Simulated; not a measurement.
The input:

```yaml
crystal:
  lattice:
    - [0.0, 2.60165, 2.60165]
    - [2.60165, 0.0, 2.60165]
    - [2.60165, 2.60165, 0.0]
  atoms:
    - { symbol: S, position: [0.5, 0.5, 0.5] }
    - { symbol: Mg, position: [0.0, 0.0, 0.0] }
hamiltonian:
  xc: lda
  pseudopotentials: { kind: paw }
kpoints:
  mp_grid: { grid: [9, 9, 9] }
  band_path:
    path:
      - [[0.0, 0.0, 0.0], [0.5, 0.0, 0.5], [0.5, 0.25, 0.75], [0.375, 0.375, 0.75], [0.0, 0.0, 0.0], [0.5, 0.5, 0.5], [0.625, 0.25, 0.625], [0.5, 0.25, 0.75], [0.5, 0.5, 0.5], [0.375, 0.375, 0.75]]
      - [[0.625, 0.25, 0.625], [0.5, 0.0, 0.5]]
    npoints: 14
scf:
  occupations: { method: fermi_dirac, width: 0.05 }
  n_extra_bands: 6
output:
  forces: true
  stress: true
  eigenvalues: true
  fatbands: false
```

System: rocksalt MgS, space group Fm-3m (No. 225), 2 atoms in the primitive cell.

Level of theory: LDA, built-in PAW, no spin polarisation, no spin-orbit coupling, 9×9×9 k mesh, 420 eV cutoff.

Predict the main features of the band structure and density of states. The path is Γ–X–W–K–Γ–L–U–W–L–K|U–X.

A semiconductor. The gap along this path is 2.56 eV and indirect, from the valence-band top at Γ to the conduction-band bottom at X; the smallest direct gap is 3.48 eV, at Γ. Three bands meet at the valence-band top at Γ: it is triply degenerate (spin aside). The top valence band spans 2.4 eV and the lowest conduction band 3.4 eV. The direct gaps are 5.09 eV at U, 5.09 eV at K and 3.48 eV at Γ.

The PAW data sets were made with another functional. LDA, GGA and most meta-GGA functionals understate gaps. The cell is at −3 GPa in this functional.

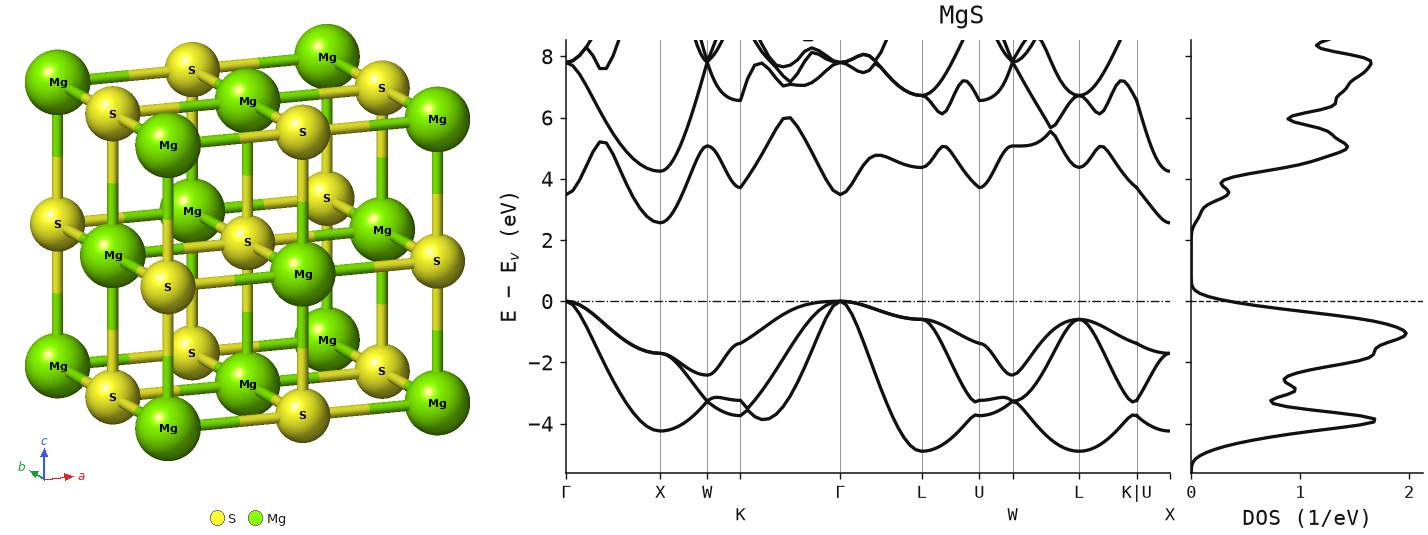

Band structure and density of states, beside the structure. Energies are counted from the top of the valence band. The DOS curve is built from the levels of the k mesh with Gaussians 0.55 eV wide, which also blur the band edges; ripples of that width can come from the mesh.

Timing: the LDA band structure behind this (2 atoms in its input) needed 0.95 s of wall time on 2 threads of Intel Xeon Platinum 8488C (Sapphire Rapids), with a peak memory of 0.34 GiB. Command: `dft run input.yaml --threads 2 --pin off --max-ram 5632MiB --backend cpu --events-out ev --progress --plain --runs-dir out`. The host was shared, so the time is rough. The program was a development build.
